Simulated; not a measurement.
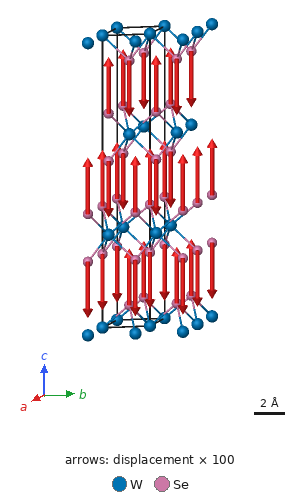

This is a relaxation of solid WSe₂ (a generated structure, set up in R3m). The starting structure is drawn; red arrows show the displacements (the part carried along by the change of the cell is left out), 100 times their true length.

A ball-and-stick model of the conventional cell (3 times the calculation's cell), repeated 2 × 2 × 1 with one cell outlined, seen slightly off an axis. Lengths and directions refer to the drawn axes.

Case: S → Se on all its sites, cell and atoms relaxed.

Method: DFT PBEsol, scalar-relativistic, plane waves, PAW. (plane-wave cutoff 420 eV; k-point mesh 12 × 12 × 12; occupations gaussian; smearing width 0.02 eV; no spin polarisation; cell and atoms relaxed; force threshold 0.01 eV/Å; at most 60 steps)

**Atoms of which element are displaced furthest, and by how much?**

Selenium: up to 0.039 Å, against 0.000 Å for tungsten.

**What happened in the run?**

The largest moves relative to the cell, 0.039 Å, are those of Se atoms. W stays in place. Cell: a = b 3.315 → 3.272 Å (−1.3 %), c 20.177 → 19.979 Å (−1.0 %). Volume −3.5 %. The space group stays R3m (No. 160). The energy falls by 5.5 meV per atom in 3 accepted moves (5 points after the start). The largest force component goes from 0.13 to 0.00099 eV/Å. The pressure goes from −1.39 to 0.01 GPa. The line search rejected the trial step at point 1 of the run, counted from 0. The SCF was repeated once at an unchanged geometry on a basis and grid sized afresh for the cell, which shifted the energy by 0.1 meV per atom at most.

Limits of the set-up: without a dispersion correction the spacing of layers or molecules that only dispersion holds together is unreliable.

Timing: a run of the PBEsol cell relaxation behind this (3 atoms in its input) needed 2.2 min of wall time on 2 threads of Intel Xeon Platinum 8488C (Sapphire Rapids), with a peak memory of 0.68 GiB. Launch command: `dft run input.yaml --threads 2 --pin off --max-ram 5120MiB --backend cpu --events-out ev --progress --plain --runs-dir out`. The host was shared, so the time is rough. The program was a development build.
